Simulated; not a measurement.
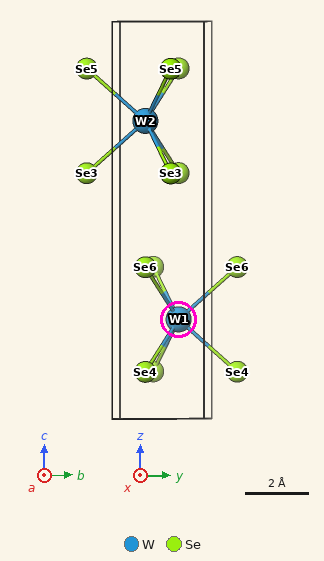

A scan of solid WSe2 (P6_3/mmc): W1 (one in each cell of 6 atoms) is moved over the plane of the Cartesian directions y and z, all else fixed. The picture shows the reference cell. The ringed atoms are those of the scanned coordinate. A ball-and-stick model of the cell of the calculation, seen nearly along the normal of the scanned plane.

The calculation used an electronic-structure code, DFT PBE+D3(BJ), scalar-relativistic, plane waves, PAW. (plane-wave cutoff 420 eV; k-point mesh 12 × 12 × 2; occupations gaussian; smearing width 0.05 eV; no spin polarisation). Energies (free energies at the smearing named) are counted from the relaxed crystal.

Input file:
```yaml
crystal:
  lattice:
    - [3.2790275604, 0.0, 0.0]
    - [-1.6395137802, 2.839721167, 0.0]
    - [0.0, 0.0, 12.7886113462]
  atoms:
    - { symbol: W, position: [0.3333333333, 0.6666666667, 0.25] }
    - { symbol: W, position: [0.6666666667, 0.3333333333, 0.75] }
    - { symbol: Se, position: [0.3333333333, 0.6666666667, 0.6182912225] }
    - { symbol: Se, position: [0.6666666667, 0.3333333333, 0.1182912225] }
    - { symbol: Se, position: [0.3333333333, 0.6666666667, 0.8817087775] }
    - { symbol: Se, position: [0.6666666667, 0.3333333333, 0.3817087775] }
basis:
  ecutwfc: 420
kpoints:
  mp_grid: { grid: [12, 12, 2] }
hamiltonian:
  xc: pbe
  dispersion: d3bj
scf:
  occupations: { method: gaussian, width: 0.05 }
output:
  forces: true
  stress: true
  eigenvalues: true
  write_density: true
  write_potential: true
  elf: true
  volumetric_format: npy
```

Launched with:
```bash
dft run input.yaml --threads 2 --pin off --max-ram 5120MiB --backend cpu --events-out ev --progress --plain --runs-dir out
```

Question: Predict the energy profile on a grid with rows −0.20, −0.10, 0.00, 0.10, 0.20 and columns −0.20, −0.10, 0.00, 0.10, 0.20 (displacement along y (Å); displacement along z (Å)).

Answer: Rows: displacement along y (Å); columns: displacement along z (Å); values in meV/cell.

```tsv
	−0.20	−0.10	0.00	0.10	0.20
−0.20	946	499	350	499	946
−0.10	670	236	90	236	670
0.00	573	144	0	144	573
0.10	675	240	94	240	675
0.20	992	533	380	533	992
```

In pairs of (displacement along y (Å); displacement along z (Å)): the lowest computed point lies at (0.00, 0.00) (0 meV/cell), the highest at (0.20, −0.20), (0.20, 0.20) (992 meV/cell).  Over the ranges scanned the energy rises more along the second axis, the displacement along z.

As a map, interpolated between the computed points (dots):

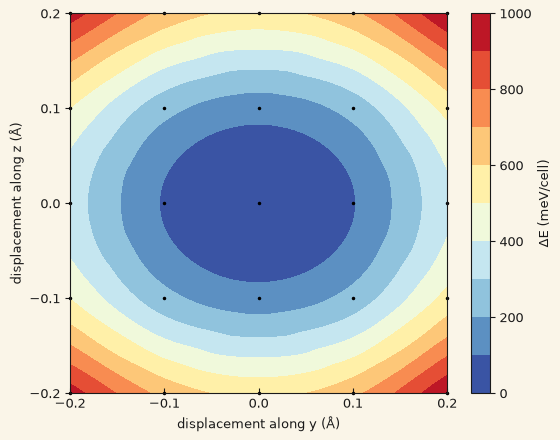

Time and hardware: 15 of the runs behind this (PBE+D3(BJ) single point; inputs of 6 atoms) needed 10 to 37 s of wall time each (median 24 s), on 2 threads of Intel Xeon at 2.7 GHz. The hosts were shared with other jobs. The program was a development build.
